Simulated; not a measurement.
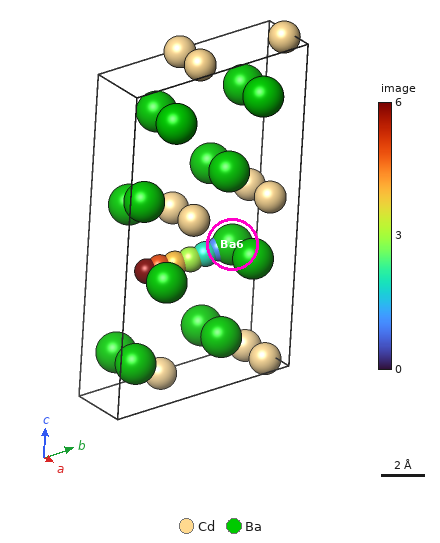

A search for the minimum-energy path of a defect cell of composition Ba₁₅Cd₈ with a Ba vacancy (23 atoms in the cell) by the nudged elastic band. Images are numbered from 0 (start) to 6 (end). The start is drawn whole; smaller spheres mark the moving atoms (Ba) in the later images, joined by lines and coloured by the number of the image. A spheres-only model of the simulation cell (origin moved), seen slightly off an axis. The moving atom is ringed, with any periodic copies.

The calculation used an electronic-structure code, DFT, PAW plane waves, PBE. Settings: plane-wave cutoff 420 eV; k-point mesh 2 × 2 × 1; Fermi-Dirac smearing 0.05 eV; 5 movable images; climbing image; force threshold 0.05 eV/Å; iteration limit 40.

**What moves, how far, and at what cost in energy?**

It is a vacancy jump: a nearby atom moves into the empty site and leaves its own site empty. A Ba atom travels furthest, 4.30 Å from end to end, along −b, on a path that bends up to 0.09 Å away from the straight line. At the highest image its nearest neighbour (Cd) is 3.47 Å away, against 3.70 Å at the start, and the surrounding atoms stand up to 0.26 Å off the mean of their end positions. The barrier is about 0.280 eV in both directions, with image 3 at the top; the ends have the same energy. The band converged in 6 iterations, with a climbing image at the top.

Time and hardware: the run behind this (23 atoms in its input) needed 16 min of wall time on 4 threads of Arm Neoverse V1, with a peak memory of 5.9 GiB. Launch command: `dft run input.yaml --threads 4 --pin off --max-ram 8192MiB --backend cpu --events-out ev --progress --plain --runs-dir out`. The host was shared, so the time is rough. The program was a development build.
